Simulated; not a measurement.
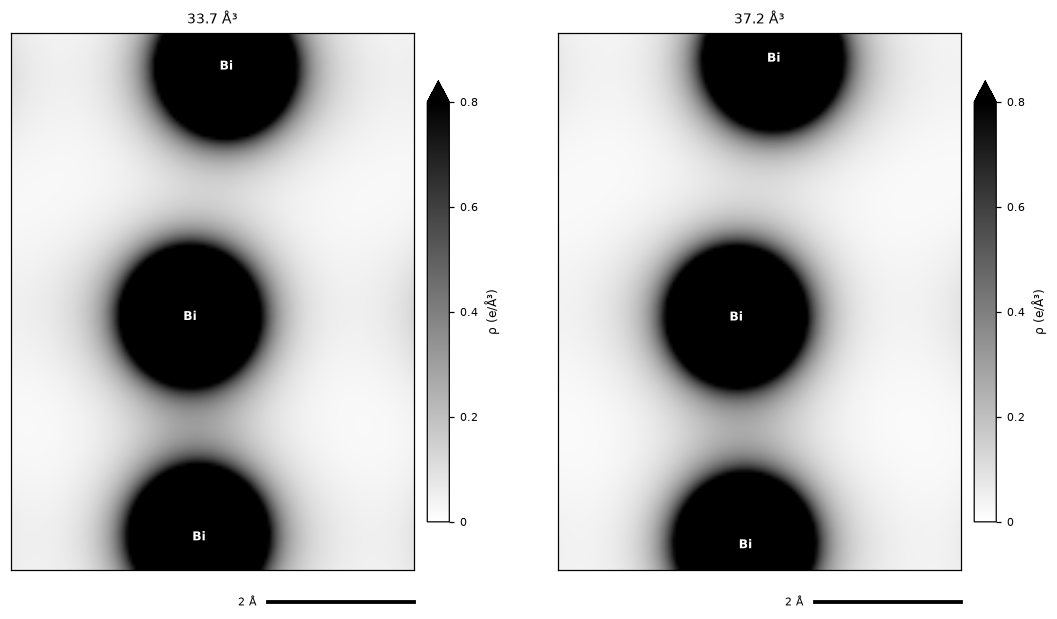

Bi. The valence electron density of cells scaled evenly to different volumes (given per atom above each panel), on the (011̄) plane of each (indices in the axes of the cell below), at one length scale and on one colour scale.

These are results of Kohn-Sham DFT of a periodic cell, PBE, built-in PAW earlier set, not measurements.

The density is the valence pseudo-density of a PAW calculation; it isn't the true density close to the nuclei.

The largest cell:

```
CELL_PARAMETERS angstrom
2.31197 1.33482 4.01524
-2.31197 1.33482 4.01524
0.00000 -2.66964 4.01524
ATOMIC_POSITIONS crystal
Bi 0.76600 0.76600 0.76600
Bi 0.23400 0.23400 0.23400
```

| volume (Å³/atom) | Bi–Bi contact in the plane (Å) | ρ at its midpoint (e/Å³) | pressure (GPa) | 
| --- | --- | --- | --- |
| 33.67 | 3.022 | 0.307 | 4.5 | 
| 34.37 | 3.043 | ? | ? | 
| 37.17 | 3.124 | 0.267 | −0.6 | 

### Estimate the missing row, and compare with the calculation.

Over the known rows ln ρ falls by 1.37 per Å of Bi–Bi distance (the line through the two), which gives 0.298 e/Å³ at 3.043 Å; the calculation gives 0.299 e/Å³. For the pressure, a straight line in volume between the neighbouring rows gives 3.5 GPa; the calculation gives 3.3.

Run times: 3 timed runs behind this (PBE single point; inputs of 2 atoms) took 4.6 to 4.9 s of wall time each, on 2 threads of Arm Neoverse V1. Launch command: `dft run input.yaml --threads 2 --pin off --max-ram 5632MiB --backend cpu --events-out ev --progress --plain --runs-dir out`. The hosts were shared, so the times are rough. The program was a development build.
